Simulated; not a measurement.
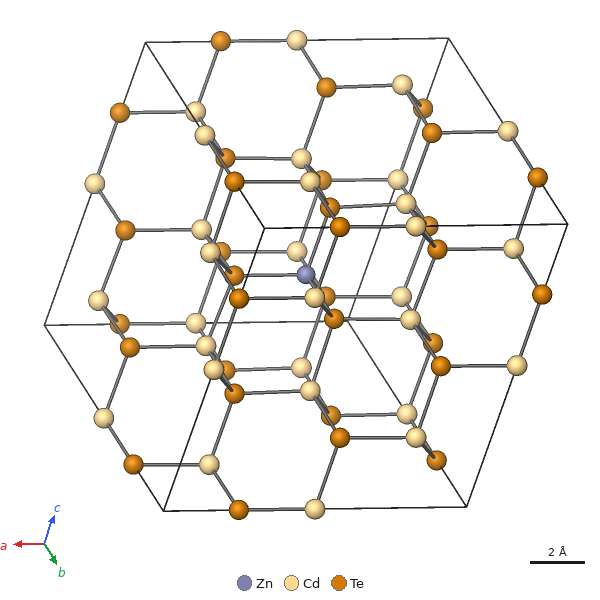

An orthographic ball-and-stick view of the structure, from a general direction. One supercell is framed, with atoms on its boundary repeated. The host is CdTe, in a cell of 32 sites, and the cell is neutral.

Q: Spot the defect.

A: Zinc on a cadmium site (a substitutional impurity). It is bonded to four Te in a tetrahedral arrangement at about 2.7 Å.

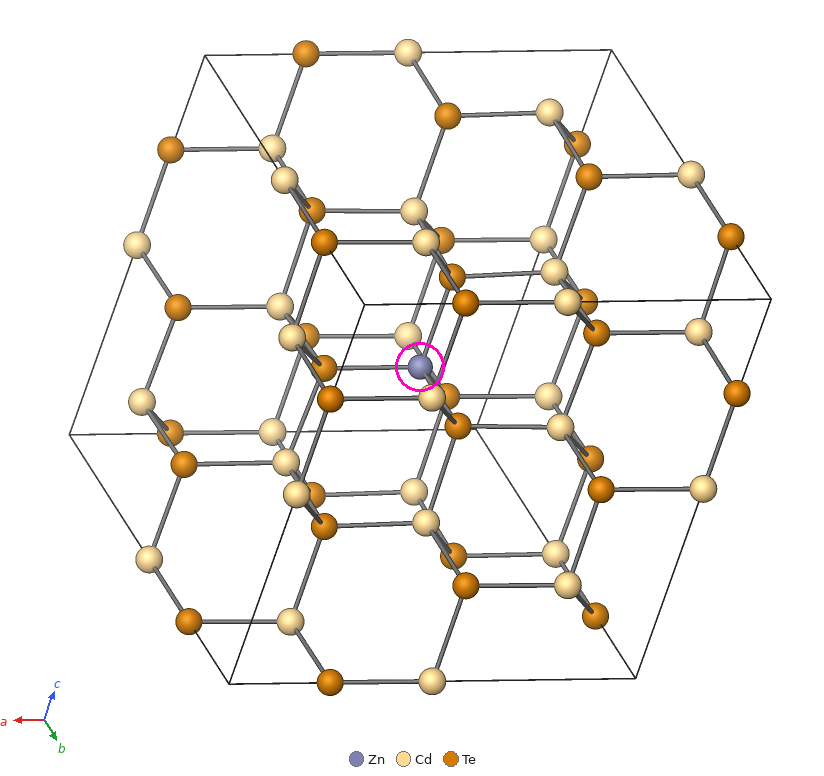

The same cell with a ring at the defect's site.

The atoms were relaxed in the host's cell with DFT PBE, scalar-relativistic, plane waves, PAW.

Time and hardware: the PBE relaxation behind this (32 atoms in its input) took 81 s on 8 threads of Arm Neoverse V1, with a peak memory of 3.7 GiB. The machine was shared, so the time is rough. The program was a development build.
